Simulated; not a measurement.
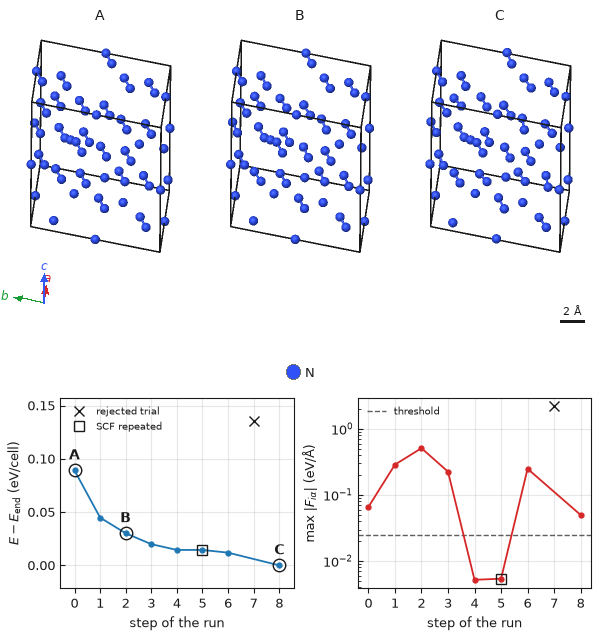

Frames of a relaxation of a defect cell of composition N, marked on the history of the run. The picture is a ball-and-stick view of the cell of the calculation (origin shifted), seen from a free direction.

Case: N interstitial, charge +0, atoms relaxed at the host's cell.

These are results of an electronic-structure code, DFT PBEsol, scalar-relativistic, plane waves, PAW, not measurements. (plane-wave cutoff 420 eV; k-point mesh 2 × 2 × 2; occupations gaussian; smearing width 0.01 eV; mesh shifted by (0.5, 0.5, 0.5); collinear spin; atoms relaxed in a fixed cell; force threshold 0.025 eV/Å; at most 45 steps)

**What happens along the run?**

The run was cut off at its time limit before the relaxation converged, so the last structure is only a point on the way. The largest moves, 0.38 Å, are those of N atoms. The cell doesn't change. The energy falls by 89.1 meV per cell of the calculation in 6 accepted moves (8 points after the start). Largest force component: 0.066 eV/Å at the start, 0.05 eV/Å at the end. The line search rejected the trial step at point 7 of the run, counted from 0. 1 step only repeated the SCF at the same geometry. The forces were under the threshold at step 4 (counted from 0), but the run went on from there. From step 0 to 2: N atoms move most (0.27 Å), energy −59.0 meV per cell of the calculation. From step 2 to 8: N atoms move most (0.18 Å), energy −30.1 meV per cell of the calculation.

Cost: the PBEsol relaxation behind this (49 atoms in its input) was stopped at its time limit after 7.7 min of wall time on 4 threads (processor not recorded). The command was `dft run input.yaml --threads 4 --pin off --max-ram 6144MiB --backend cpu --events-out ev --progress --plain --runs-dir out`. The program was a development build.
